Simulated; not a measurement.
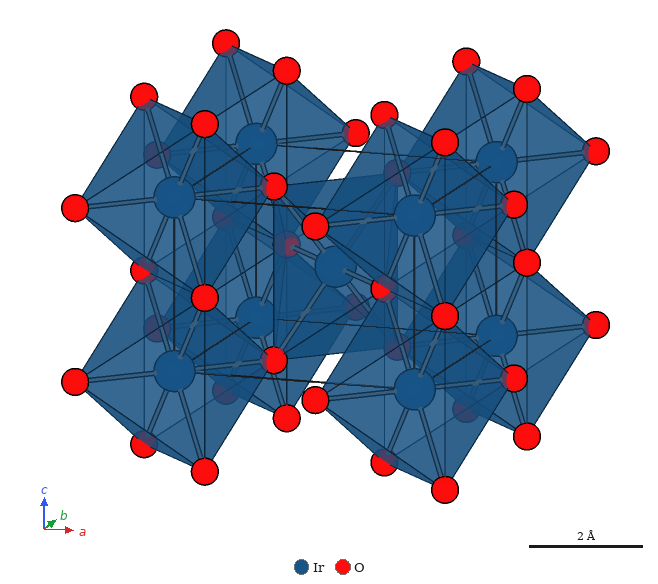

Polyhedral model, viewed from a general direction. The lines enclose the conventional unit cell; boundary atoms appear with their images. Some neighbours outside the box are added. Cell: a = 4.529 Å, b = 4.529 Å, c = 3.180 Å, α = 90.00°, β = 90.00°, γ = 90.00°.

Notes on the structure:

Chemical formula IrO2. It belongs to space group P4_2/mnm (No. 136) and has a primitive tetragonal lattice. Among the common structure types it is rutile. In the cell are 2 Ir, 4 O, which makes 2 formula units. The polyhedra are IrO6 octahedra; they share corners and edges. The Ir atoms are each bonded to six O in a distorted octahedral arrangement at about 2.0 Å. O is linked to three Ir at about 2.0 Å. The bonds build a three-dimensional framework.

The structure comes from a structure listed in the Materials Project. The geometry is the end of a relaxation with the program, DFT PBE, scalar-relativistic, plane waves, PAW.

Cost: the PBE cell relaxation behind this (6 atoms in its input) took 37 s (wall time) on one thread of Intel Xeon 6975P-C (Granite Rapids), with a peak memory of 0.51 GiB. The host was shared with other jobs. The program was a development build.
